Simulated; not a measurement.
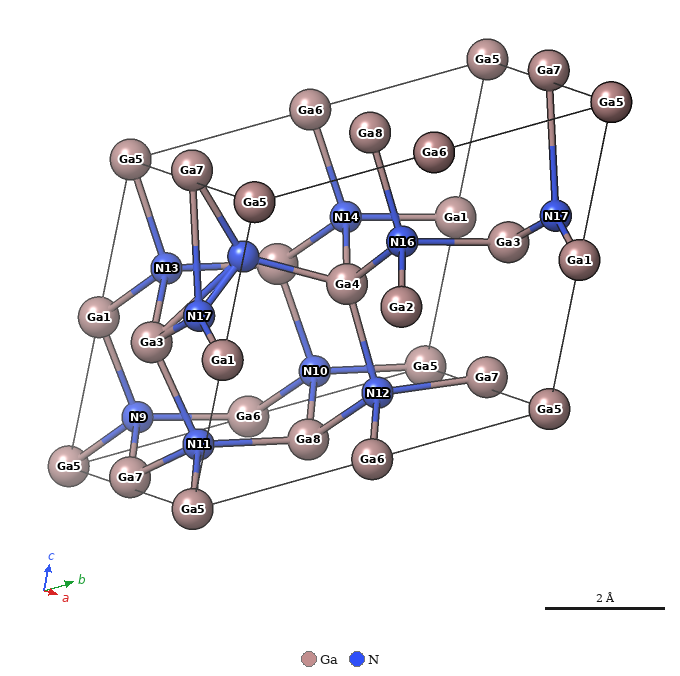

The input geometry (ball-and-stick view of the cell of the calculation, seen slightly off an axis; atoms are numbered from 1 in the order of the input). An atom can appear more than once, as a periodic image.

**Run report: Ga₈N₉, nudged elastic band (part 1 of 3)**

The run: nudged elastic band of Ga₈N₉ (defect cell, 17 atoms in the cell). Method and program: DFT PBE, scalar-relativistic, plane waves, PAW, spin-polarised.

The structure derives from a Materials Project entry. It belongs to a series of runs on one base structure; here: climbing-image band for the jump of N by 0.73 A. Figures and captions count atoms from 1; the log counts them from 0 in places.

### Output
```
Warning: neb: disabling space-group detection — the band's intermediate images generally break the endpoint symmetry, so no spatial operation reduces the k-mesh or symmetrises the density, except that a semilocal band can use its path's symmetry ahead of convergence; time reversal is kept, so that k and −k are solved as one point where they differ and the mesh holds both, and exact exchange and, on two spinor components, a DFT+U term hold to it where the run has them: on two components no moment then forms, and a state that bears one, which a typed moment (crystal.atoms[].spin; refused beside efield: under a hybrid functional) reaches, can lie lower, under hf by electronvolts; crystal.symmetry.detect: false (a key that needs symmetry detection or time reversal refuses this as the deck is read) with time_reversal: false beside it drops time reversal too
Engine: dft, x86_64-unknown-linux-gnu
Pseudopotentials: kind: paw
Pseudopotential: Ga, paw, valence charge 13, recommended cutoff 420 eV (normal), Ga.paw
Pseudopotential: N, paw, valence charge 5, recommended cutoff 420 eV (normal), N.paw
Functional definition: PBE
  parameter kappa = 0.804
  parameter beta = 0.06672455060314922
  exchange = pbe_x(kappa = kappa, mu = beta*pi^2/3)
  correlation = pbe_c(beta = beta)
parallel-image band execution: 4 concurrent image workers
NEB image 0
Crystal: 17 atoms, lattice volume = 188.204 Å³
Basis set: ecut = 420 eV, 3695 PW (Γ), exchange–correlation on 90×90×90 points (8 copies of the dense FFT grid, shifted against one another)
Bands: 92, of which v1, the nominal top of the filled ones, is band 75 counted from 1 (74 counted from 0)
Symmetry: 1 space group operations
k-points: 14 of 27 (time reversal used)
Non-local potential: Ga, projectors of the file, l = 0: 2, l = 1: 2, l = 2: 3, l = 3: 1
Non-local potential: N, projectors of the file, l = 0: 2, l = 1: 2, l = 2: 1
PAW form: soft (Blöchl's): semilocal exchange-correlation on the pseudo side does not see the compensation charge
PAW one-centre angular grid: Ga, 590 points (default); XC on 64 Gauss nodes
PAW one-centre angular grid: N, 110 points (default); XC on 64 Gauss nodes
Initial density: superposition of atomic densities (chi_scale 0.1, normalization cell, long waves kept (reshape's long-wave potential 0.11 eV rms))
Starting moments: Σ|m| = 0.47 μB on 2 of 17 sites
Initial wavefunctions: pseudopotential atomic-orbital guess
Functional: x = pbe(κ = 0.804, μ = 0.2195149727645171), c = pbe(β = 0.06672455060314922)
SCF iter   1: F=—  HF=-33727.319082 eV  |F-HF|=—  |Δ(HF+E_count)|=         —  Δρ=5.51e-2 (↑5.51e-2 ↓5.28e-2)  dr2=2.09e1  dr2_m=3.91e-2  M=0.650 μB ∫|m|=0.653 μB  β_m=1.00  ethr=3.10e-3  ⟨swp⟩=6.0  Hψ=8530  notcnv=0  defer=68
preconditioner: auto → Kerker (q_TF=auto, 2.624 Å⁻¹)  [metal: Δε(μ)=0.009 eV  Ē_g=16.869 eV  σ=0.020 eV  W_gap=0.26  n_scr=58 (ndim 8)  ℏωp=33.0 eV  f_vac=0.000  D(μ)=8.81/eV (n_scr^D=64)]
spin=Collinear: Kerker preconditioning applied to the charge; magnetization (m = ρ↑ − ρ↓) channel mixes plain (no charge-response kernel on spin).
SCF iter   2: F=—  HF=-33723.673798 eV  |F-HF|=—  |Δ(HF+E_count)|=    3.65e0  Δρ=3.55e-2 (↑3.55e-2 ↓3.26e-2)  dr2=8.10e0  dr2_m=6.48e-2  M=1.072 μB ∫|m|=1.078 μB  β_m=1.00  ethr=3.10e-3  ⟨swp⟩=2.0  Hψ=3640  notcnv=0  defer=305
preconditioner: auto → Resta (q_TF=auto, 2.624 Å⁻¹)  ε∞=4.9  [insulator: Δε(μ)=0.040 eV  Ē_g=16.802 eV  σ=0.020 eV  W_gap=0.70  n_scr=58 (ndim 8)  ℏωp=33.0 eV  f_vac=0.000  D(μ)=3.68/eV (n_scr^D=14)  ε∞_Penn≈4.9]
spin=Collinear: Resta preconditioning applied to the charge; magnetization (m = ρ↑ − ρ↓) channel mixes plain (no charge-response kernel on spin).
SCF iter   3: F=—  HF=-33721.672843 eV  |F-HF|=—  |Δ(HF+E_count)|=    2.00e0  Δρ=1.39e-2 (↑1.39e-2 ↓1.39e-2)  dr2=9.62e-1  dr2_m=2.02e-3  M=1.074 μB ∫|m|=1.098 μB  β_m=1.00  ethr=3.10e-3  ⟨swp⟩=2.8  Hψ=4496  notcnv=0  defer=305
SCF iter   4: F=—  HF=-33721.516036 eV  |F-HF|=—  |Δ(HF+E_count)|=   1.57e-1  Δρ=4.48e-3 (↑4.37e-3 ↓4.48e-3)  dr2=1.23e-1  dr2_m=1.57e-4  M=1.074 μB ∫|m|=1.106 μB  β_m=0.30  ethr=6.45e-4  ⟨swp⟩=2.1  Hψ=3243  notcnv=0  defer=303
SCF iter   5: F=—  HF=-33721.533936 eV  |F-HF|=—  |Δ(HF+E_count)|=   1.79e-2  Δρ=2.83e-3 (↑2.75e-3 ↓2.83e-3)  dr2=3.10e-2  dr2_m=1.39e-4  M=1.074 μB ∫|m|=1.108 μB  β_m=1.00  ethr=8.23e-5  ⟨swp⟩=2.6  Hψ=3952  notcnv=0  defer=303
SCF iter   6: F=—  HF=-33721.551804 eV  |F-HF|=—  |Δ(HF+E_count)|=   1.79e-2  Δρ=1.11e-3 (↑1.09e-3 ↓1.11e-3)  dr2=5.34e-3  dr2_m=2.71e-5  M=1.074 μB ∫|m|=1.111 μB  β_m=1.00  ethr=2.08e-5  ⟨swp⟩=2.0  Hψ=4546  notcnv=0  defer=303
SCF iter   7: F=—  HF=-33721.555638 eV  |F-HF|=—  |Δ(HF+E_count)|=   3.83e-3  Δρ=3.74e-4 (↑3.74e-4 ↓3.53e-4)  dr2=5.45e-4  dr2_m=1.03e-5  M=1.074 μB ∫|m|=1.112 μB  β_m=0.30  ethr=3.58e-6  ⟨swp⟩=2.0  Hψ=4546  notcnv=0  defer=303
Mixer restart at iter 7: flushing history
spin-set hold released at iteration 7 (site moments contracting): the magnetisation degrees of freedom join the quasi-Newton model from the next iteration; the mixer history was flushed
SCF iter   8: F=—  HF=-33721.556606 eV  |F-HF|=—  |Δ(HF+E_count)|=   9.68e-4  Δρ=2.58e-4 (↑2.58e-4 ↓2.41e-4)  dr2=2.60e-4  dr2_m=5.41e-6  M=1.074 μB ∫|m|=1.113 μB  β_m=0.64  ethr=3.66e-7  ⟨swp⟩=2.0  Hψ=3318  notcnv=0  defer=303
SCF iter   9: F=—  HF=-33721.557764 eV  |F-HF|=—  |Δ(HF+E_count)|=   1.16e-3  Δρ=5.90e-5 (↑5.90e-5 ↓5.77e-5)  dr2=2.19e-5  dr2_m=8.74e-7  M=1.074 μB ∫|m|=1.114 μB  β_m=0.69  ethr=1.74e-7  ⟨swp⟩=2.0  Hψ=4375  notcnv=0  defer=303
SCF iter  10: F=—  HF=-33721.557902 eV  |F-HF|=—  |Δ(HF+E_count)|=   1.38e-4  Δρ=2.72e-5 (↑2.69e-5 ↓2.72e-5)  dr2=6.11e-6  dr2_m=1.29e-7  M=1.074 μB ∫|m|=1.115 μB  β_m=0.78  ethr=1.47e-8  ⟨swp⟩=2.0  Hψ=4483  notcnv=0  defer=303
SCF iter  11: F=—  HF=-33721.557907 eV  |F-HF|=—  |Δ(HF+E_count)|=   5.08e-6  Δρ=1.66e-5 (↑1.26e-5 ↓1.66e-5)  dr2=1.53e-6  dr2_m=3.05e-8  M=1.074 μB ∫|m|=1.115 μB  β_m=0.76  ethr=4.10e-9  ⟨swp⟩=2.0  Hψ=4371  notcnv=0  defer=303
iter 12 did not close the SCF: its close was put off for a magnetic moment that had not settled (scf_convergence_deferred on its scf_iter line)
SCF iter  12: F=-33721.557908 eV  HF=-33721.557908 eV  |F-HF|=4.82e-9  |Δ(HF+E_count)|=   6.00e-7  Δρ=3.41e-6 (↑3.41e-6 ↓3.22e-6)  dr2=6.82e-8  dr2_m=3.20e-9  M=1.074 μB ∫|m|=1.115 μB  β_m=0.88  ethr=6.71e-11  ⟨swp⟩=3.0  Hψ=9685  notcnv=0
SCF iter  13: F=-33721.557908 eV  HF=-33721.557908 eV  |F-HF|=3.50e-8  |Δ(HF+E_count)|=   2.52e-8  Δρ=2.65e-6 (↑2.22e-6 ↓2.65e-6)  dr2=4.12e-8  dr2_m=5.61e-10  M=1.074 μB ∫|m|=1.115 μB  ethr=4.58e-11  ⟨swp⟩=2.0  Hψ=7732  notcnv=0
SCF 1 converged in 13 iterations: F = -33721.557908 eV  dr2 = 4.12e-8
  greatest PAW one-centre occupation: 0.996 electrons in one spin orbital (limit 2), on the Ga atom at site 2 (counted from 0), in its partial waves of l = 2
NSCF: frozen V_eff on 14 k-points
NEB image 6
SCF iter   1: F=—  HF=-33727.319098 eV  |F-HF|=—  |Δ(HF+E_count)|=         —  Δρ=5.51e-2 (↑5.51e-2 ↓5.28e-2)  dr2=2.09e1  dr2_m=3.91e-2  M=0.650 μB ∫|m|=0.653 μB  β_m=1.00  ethr=3.10e-3  ⟨swp⟩=6.0  Hψ=8496  notcnv=0  defer=73
spin=Collinear: Kerker preconditioning applied to the charge; magnetization (m = ρ↑ − ρ↓) channel mixes plain (no charge-response kernel on spin).
SCF iter   2: F=—  HF=-33723.673846 eV  |F-HF|=—  |Δ(HF+E_count)|=    3.65e0  Δρ=3.55e-2 (↑3.55e-2 ↓3.26e-2)  dr2=8.10e0  dr2_m=6.48e-2  M=1.072 μB ∫|m|=1.078 μB  β_m=1.00  ethr=3.10e-3  ⟨swp⟩=2.0  Hψ=3644  notcnv=0  defer=305
preconditioner: auto → Resta (q_TF=auto, 2.624 Å⁻¹)  ε∞=4.9  [insulator: Δε(μ)=0.039 eV  Ē_g=16.802 eV  σ=0.020 eV  W_gap=0.70  n_scr=58 (ndim 8)  ℏωp=33.0 eV  f_vac=0.000  D(μ)=3.68/eV (n_scr^D=14)  ε∞_Penn≈4.9]
spin=Collinear: Resta preconditioning applied to the charge; magnetization (m = ρ↑ − ρ↓) channel mixes plain (no charge-response kernel on spin).
SCF iter   3: F=—  HF=-33721.672856 eV  |F-HF|=—  |Δ(HF+E_count)|=    2.00e0  Δρ=1.39e-2 (↑1.39e-2 ↓1.39e-2)  dr2=9.62e-1  dr2_m=2.03e-3  M=1.074 μB ∫|m|=1.098 μB  β_m=1.00  ethr=3.10e-3  ⟨swp⟩=2.8  Hψ=4496  notcnv=0  defer=305
SCF iter   4: F=—  HF=-33721.516017 eV  |F-HF|=—  |Δ(HF+E_count)|=   1.57e-1  Δρ=4.48e-3 (↑4.38e-3 ↓4.48e-3)  dr2=1.23e-1  dr2_m=1.57e-4  M=1.074 μB ∫|m|=1.106 μB  β_m=0.30  ethr=6.45e-4  ⟨swp⟩=2.1  Hψ=3243  notcnv=0  defer=303
SCF iter   5: F=—  HF=-33721.533941 eV  |F-HF|=—  |Δ(HF+E_count)|=   1.79e-2  Δρ=2.83e-3 (↑2.75e-3 ↓2.83e-3)  dr2=3.10e-2  dr2_m=1.38e-4  M=1.074 μB ∫|m|=1.108 μB  β_m=1.00  ethr=8.22e-5  ⟨swp⟩=2.6  Hψ=4007  notcnv=0  defer=303
SCF iter   6: F=—  HF=-33721.551811 eV  |F-HF|=—  |Δ(HF+E_count)|=   1.79e-2  Δρ=1.11e-3 (↑1.09e-3 ↓1.11e-3)  dr2=5.34e-3  dr2_m=2.74e-5  M=1.074 μB ∫|m|=1.111 μB  β_m=1.00  ethr=2.08e-5  ⟨swp⟩=2.0  Hψ=4546  notcnv=0  defer=303
SCF iter   7: F=—  HF=-33721.555639 eV  |F-HF|=—  |Δ(HF+E_count)|=   3.83e-3  Δρ=3.74e-4 (↑3.74e-4 ↓3.53e-4)  dr2=5.42e-4  dr2_m=1.05e-5  M=1.074 μB ∫|m|=1.112 μB  β_m=0.30  ethr=3.59e-6  ⟨swp⟩=2.0  Hψ=4546  notcnv=0  defer=303
Mixer restart at iter 7: flushing history
spin-set hold released at iteration 7 (site moments contracting): the magnetisation degrees of freedom join the quasi-Newton model from the next iteration; the mixer history was flushed
SCF iter   8: F=—  HF=-33721.556609 eV  |F-HF|=—  |Δ(HF+E_count)|=   9.70e-4  Δρ=2.58e-4 (↑2.58e-4 ↓2.41e-4)  dr2=2.59e-4  dr2_m=5.48e-6  M=1.074 μB ∫|m|=1.113 μB  β_m=0.64  ethr=3.64e-7  ⟨swp⟩=2.0  Hψ=3318  notcnv=0  defer=303
SCF iter   9: F=—  HF=-33721.557765 eV  |F-HF|=—  |Δ(HF+E_count)|=   1.16e-3  Δρ=5.91e-5 (↑5.91e-5 ↓5.85e-5)  dr2=2.21e-5  dr2_m=8.95e-7  M=1.074 μB ∫|m|=1.114 μB  β_m=0.69  ethr=1.74e-7  ⟨swp⟩=2.0  Hψ=4375  notcnv=0  defer=303
SCF iter  10: F=—  HF=-33721.557902 eV  |F-HF|=—  |Δ(HF+E_count)|=   1.37e-4  Δρ=2.76e-5 (↑2.71e-5 ↓2.76e-5)  dr2=6.22e-6  dr2_m=1.34e-7  M=1.074 μB ∫|m|=1.115 μB  β_m=0.78  ethr=1.48e-8  ⟨swp⟩=2.0  Hψ=4483  notcnv=0  defer=303
SCF iter  11: F=—  HF=-33721.557907 eV  |F-HF|=—  |Δ(HF+E_count)|=   5.10e-6  Δρ=1.68e-5 (↑1.25e-5 ↓1.68e-5)  dr2=1.55e-6  dr2_m=3.23e-8  M=1.074 μB ∫|m|=1.115 μB  β_m=0.76  ethr=4.17e-9  ⟨swp⟩=2.0  Hψ=4371  notcnv=0  defer=303
iter 12 did not close the SCF: its close was put off for a magnetic moment that had not settled (scf_convergence_deferred on its scf_iter line)
SCF iter  12: F=-33721.557908 eV  HF=-33721.557908 eV  |F-HF|=5.14e-9  |Δ(HF+E_count)|=   6.38e-7  Δρ=3.44e-6 (↑3.44e-6 ↓3.25e-6)  dr2=7.02e-8  dr2_m=3.13e-9  M=1.074 μB ∫|m|=1.115 μB  β_m=0.88  ethr=6.71e-11  ⟨swp⟩=3.0  Hψ=9575  notcnv=0
SCF iter  13: F=-33721.557908 eV  HF=-33721.557908 eV  |F-HF|=3.62e-8  |Δ(HF+E_count)|=   2.55e-8  Δρ=2.70e-6 (↑2.25e-6 ↓2.70e-6)  dr2=4.29e-8  dr2_m=5.97e-10  M=1.074 μB ∫|m|=1.115 μB  ethr=4.71e-11  ⟨swp⟩=2.0  Hψ=7706  notcnv=0
SCF 2 converged in 13 iterations: F = -33721.557908 eV  dr2 = 4.29e-8
[... from here on the iterations of each SCF are left out, up to the last one ...]
NSCF: frozen V_eff on 14 k-points
NEB end point (image 0): max|allowed force component| = 1.597e-2 eV/Å (the criterion of neb.relax_end_points is 1.000e-2)
NEB end point (image 6): max|allowed force component| = 1.597e-2 eV/Å (the criterion of neb.relax_end_points is 1.000e-2)
NEB image 1
Initial density: superposition of atomic densities (chi_scale 0.1, normalization cell, long waves kept (reshape's long-wave potential 0.12 eV rms))
preconditioner: auto → Kerker (q_TF=auto, 2.624 Å⁻¹)  [metal: Δε(μ)=0.018 eV  Ē_g=16.900 eV  σ=0.020 eV  W_gap=0.40  n_scr=58 (ndim 8)  ℏωp=33.0 eV  f_vac=0.000  D(μ)=5.50/eV (n_scr^D=50)]
spin=Collinear: Kerker preconditioning applied to the charge; magnetization (m = ρ↑ − ρ↓) channel mixes plain (no charge-response kernel on spin).
preconditioner: auto → Resta (q_TF=auto, 2.624 Å⁻¹)  ε∞=4.9  [insulator: Δε(μ)=0.047 eV  Ē_g=16.827 eV  σ=0.020 eV  W_gap=0.50  n_scr=58 (ndim 8)  ℏωp=33.0 eV  f_vac=0.000  D(μ)=2.14/eV (n_scr^D=14)  ε∞_Penn≈4.9]
spin=Collinear: Resta preconditioning applied to the charge; magnetization (m = ρ↑ − ρ↓) channel mixes plain (no charge-response kernel on spin).
spin-set hold released at iteration 5 (site moments contracting): the magnetisation degrees of freedom join the quasi-Newton model from the next iteration; the mixer history was flushed
SCF 3 converged in 13 iterations: F = -33721.260888 eV  dr2 = 1.31e-8
NEB image 2
preconditioner: auto → Kerker (q_TF=auto, 2.624 Å⁻¹)  [metal: Δε(μ)=0.012 eV  Ē_g=16.912 eV  σ=0.020 eV  W_gap=0.30  n_scr=58 (ndim 8)  ℏωp=33.0 eV  f_vac=0.000  D(μ)=11.63/eV (n_scr^D=112)]
spin=Collinear: Kerker preconditioning applied to the charge; magnetization (m = ρ↑ − ρ↓) channel mixes plain (no charge-response kernel on spin).
spin-set hold released at iteration 5 (site moments contracting): the magnetisation degrees of freedom join the quasi-Newton model from the next iteration; the mixer history was flushed
SCF 4 converged in 16 iterations: F = -33720.678443 eV  dr2 = 1.20e-8
NEB image 3
preconditioner: auto → Resta (q_TF=auto, 2.624 Å⁻¹)  ε∞=4.8  [insulator: Δε(μ)=0.054 eV  Ē_g=16.916 eV  σ=0.020 eV  W_gap=0.76  n_scr=58 (ndim 8)  ℏωp=33.0 eV  f_vac=0.000  D(μ)=11.26/eV (n_scr^D=112)  ε∞_Penn≈4.8]
spin=Collinear: Resta preconditioning applied to the charge; magnetization (m = ρ↑ − ρ↓) channel mixes plain (no charge-response kernel on spin).
preconditioner: auto → Kerker (q_TF=auto, 2.624 Å⁻¹)  [metal: Δε(μ)=0.012 eV  Ē_g=16.844 eV  σ=0.020 eV  W_gap=0.31  n_scr=58 (ndim 8)  ℏωp=33.0 eV  f_vac=0.000  D(μ)=8.18/eV (n_scr^D=64)]
spin=Collinear: Kerker preconditioning applied to the charge; magnetization (m = ρ↑ − ρ↓) channel mixes plain (no charge-response kernel on spin).
spin-set hold released at iteration 9 (site moments contracting): the magnetisation degrees of freedom join the quasi-Newton model from the next iteration; the mixer history was flushed
SCF 5 converged in 16 iterations: F = -33720.390670 eV  dr2 = 4.44e-8
NEB image 4
preconditioner: auto → Kerker (q_TF=auto, 2.624 Å⁻¹)  [metal: Δε(μ)=0.012 eV  Ē_g=16.912 eV  σ=0.020 eV  W_gap=0.30  n_scr=58 (ndim 8)  ℏωp=33.0 eV  f_vac=0.000  D(μ)=11.64/eV (n_scr^D=112)]
spin=Collinear: Kerker preconditioning applied to the charge; magnetization (m = ρ↑ − ρ↓) channel mixes plain (no charge-response kernel on spin).
spin-set hold released at iteration 5 (site moments contracting): the magnetisation degrees of freedom join the quasi-Newton model from the next iteration; the mixer history was flushed
SCF 6 converged in 16 iterations: F = -33720.678443 eV  dr2 = 1.26e-8
NEB image 5
spin=Collinear: Kerker preconditioning applied to the charge; magnetization (m = ρ↑ − ρ↓) channel mixes plain (no charge-response kernel on spin).
preconditioner: auto → Resta (q_TF=auto, 2.624 Å⁻¹)  ε∞=4.9  [insulator: Δε(μ)=0.047 eV  Ē_g=16.828 eV  σ=0.020 eV  W_gap=0.50  n_scr=58 (ndim 8)  ℏωp=33.0 eV  f_vac=0.000  D(μ)=2.14/eV (n_scr^D=14)  ε∞_Penn≈4.9]
spin=Collinear: Resta preconditioning applied to the charge; magnetization (m = ρ↑ − ρ↓) channel mixes plain (no charge-response kernel on spin).
spin-set hold released at iteration 5 (site moments contracting): the magnetisation degrees of freedom join the quasi-Newton model from the next iteration; the mixer history was flushed
SCF 7 converged in 13 iterations: F = -33721.260888 eV  dr2 = 1.31e-8
NEB iter   1: max|band force component| = 7.844e0 eV/Å  barrier→ = 1.1672 eV  barrier← = 1.1672 eV  Δτ_max = 0.0692 Å  (100 SCF iters)
  M     (μB):  +1.0741  +1.0741  +1.0741  +1.0741  +1.0741  +1.0741  +1.0741
  M_abs (μB):   1.1156   1.1126   1.1138   1.1220   1.1138   1.1126   1.1156
```

Timing: the PBE path search behind this (17 atoms in its input) took 6.4 min (wall time) on 4 threads of Intel Xeon 6975P-C (Granite Rapids), with a peak memory of 2.7 GiB. The command was `dft run input.yaml --threads 4 --pin off --max-ram 10240MiB --backend cpu --events-out ev --progress --plain --runs-dir out`. The host was shared, and the program was a development build.
